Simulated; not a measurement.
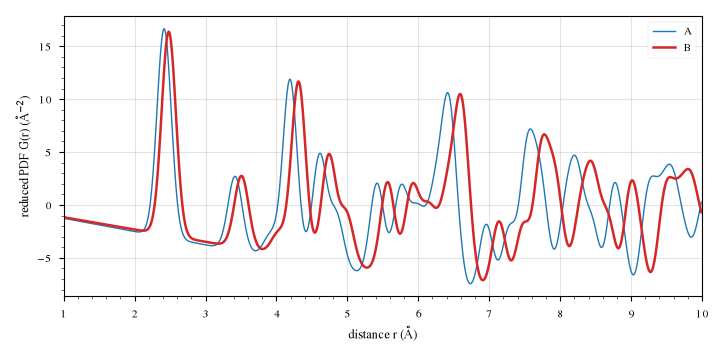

Computed X-ray G(r), with each pair weighted by the product of the atomic numbers (X-ray weights at Q = 0) and a uniform peak width σ = 0.10 Å. There is no Q-range truncation. Both curves are of Co in space group P6_3/mmc, for two cells of different size. A: coordinates from a relaxation with the program, DFT, LDA (PW92), plane waves (420 eV) with PAW, scalar-relativistic; B: the input geometry of an electronic-structure calculation (not necessarily at equilibrium).

Question: Which cell is the larger, and by how much?

Answer: Cell B is larger: the volume of B is 8.3 % above that of A (10.01 and 10.84 Å³ per atom), a mean linear change of 2.7 %. The shortest distance is 2.411 Å in A and 2.476 Å in B.

Question: Give both cells.

Answer: Cell A: a = 2.427 Å, b = 2.427 Å, c = 3.923 Å, α = 90.00°, β = 90.00°, γ = 120.00°
Cell B: a = 2.494 Å, b = 2.494 Å, c = 4.028 Å, α = 90.00°, β = 90.00°, γ = 120.00°

Of two timed runs behind this (inputs of 2 atoms), the shorter needed 41 s of wall time and the longer 58 s, on 1 to 4 threads (processor not recorded). The program was a development build.
